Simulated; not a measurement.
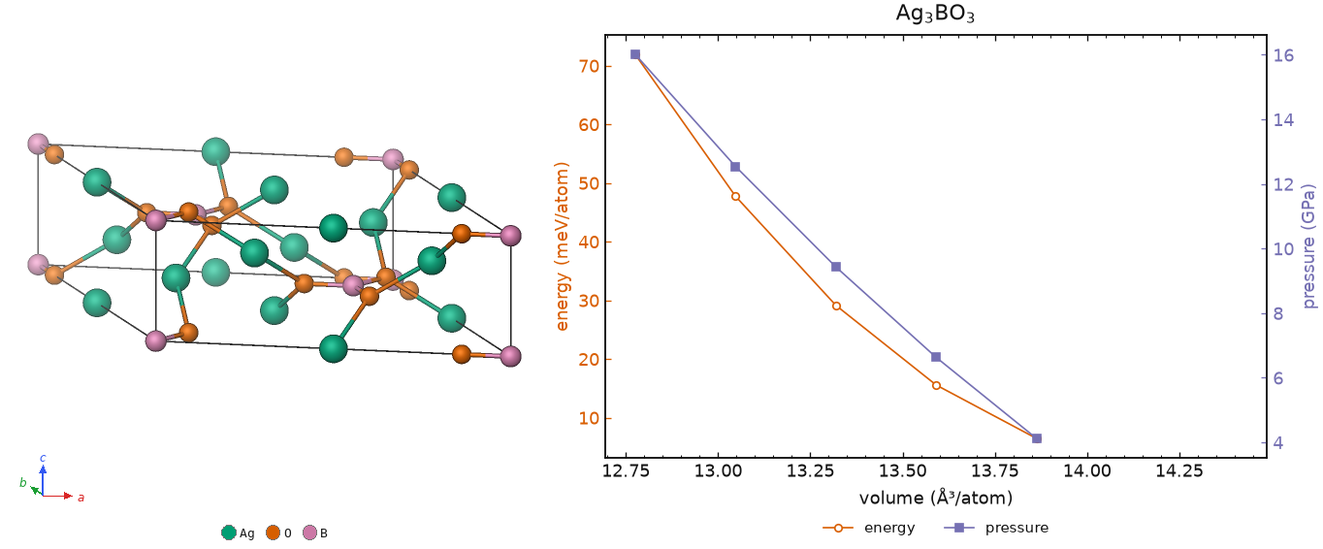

The plot gives the computed energy and pressure against volume for Ag₃BO₃, space group R32 (No. 155). The conventional cell is drawn beside the plot.

Cell as given: a = 5.811 Å, b = 5.811 Å, c = 5.811 Å, α = 116.33°, β = 116.33°, γ = 116.33°; 7 atoms.

Calculation: plane-wave DFT, no spin polarisation; energies at scaled volumes of the given cell, shape and fractions fixed, counted from the fit's minimum, third-order Birch-Murnaghan fit. Level: PBE.

```json
{"setting": "k mesh", "value": "8×8×8"}
{"setting": "occupations", "value": "Fermi–Dirac"}
{"setting": "smearing width", "value": "0.05 eV"}
{"setting": "potentials", "value": "built-in PAW"}
{"setting": "wave cutoff", "value": "420 eV"}
{"setting": "density cutoff", "value": "1680 eV"}
```

The points at volume 14.13 Å³/atom and 14.41 Å³/atom are left out of the plot. What values does the calculation give there?

```
volume (Å³/atom)  energy (meV/atom)  pressure (GPa)
           14.13               1.42            1.87
           14.41               0.01           -0.16
```

Limits of the calculation: the fit and the printed pressures may not fully agree, or the minimum may lie near the end of the range; the atomic fractions, and in a volume scan the shape, are frozen while scaling, which makes layered, chain and framework solids too stiff.

The PBE equation of state behind this (7 atoms in its input) took 68 s (wall time) on 4 threads of Intel Xeon Platinum 8259CL (Skylake/Cascade Lake). The host was shared with other jobs. The program was a development build.
